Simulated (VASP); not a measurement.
SrMg₂ (space group P6_3/mmc, No. 194): coordinates from a relaxation with VASP Kohn-Sham DFT of a periodic cell, revPBE, VASP PAW PBE potentials, recommended in VASP.

```
CELL_PARAMETERS angstrom
3.80506 0.00000 0.00000
-1.90253 3.29528 0.00000
0.00000 0.00000 16.62463
ATOMIC_POSITIONS crystal
Sr 0.66667 0.33333 0.75000
Sr 0.33333 0.66667 0.25000
Mg 0.33333 0.66667 0.57200
Mg 0.33333 0.66667 0.92800
Mg 0.66667 0.33333 0.07200
Mg 0.66667 0.33333 0.42800
```

Describe the stacking along c, with columns A (0, 0), B (1/3, 2/3), C (2/3, 1/3) of the hexagonal mesh.

Mg(C) – Sr(B) – Mg(C) – Mg(B) – Sr(C) – Mg(B) (six layers in 16.62 Å).

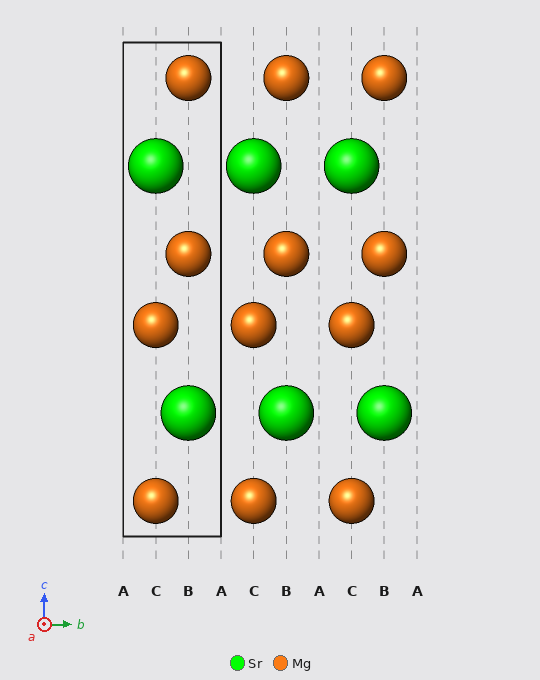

Projection along an edge of the hexagonal mesh, stacking direction c upwards. The dashed lines mark the three columns A (0, 0), B (1/3, 2/3) and C (2/3, 1/3). The sequence starts with the first layer at or above the cell's origin.

Timing: the revPBE cell relaxation behind this (6 atoms in its input) needed 7.2 min of wall time on one MPI rank of Intel Xeon Platinum 8488C (Sapphire Rapids). The command was `mpirun -np 1 vasp_std > vasp.out`. The host was shared with other jobs, which can slow a run.
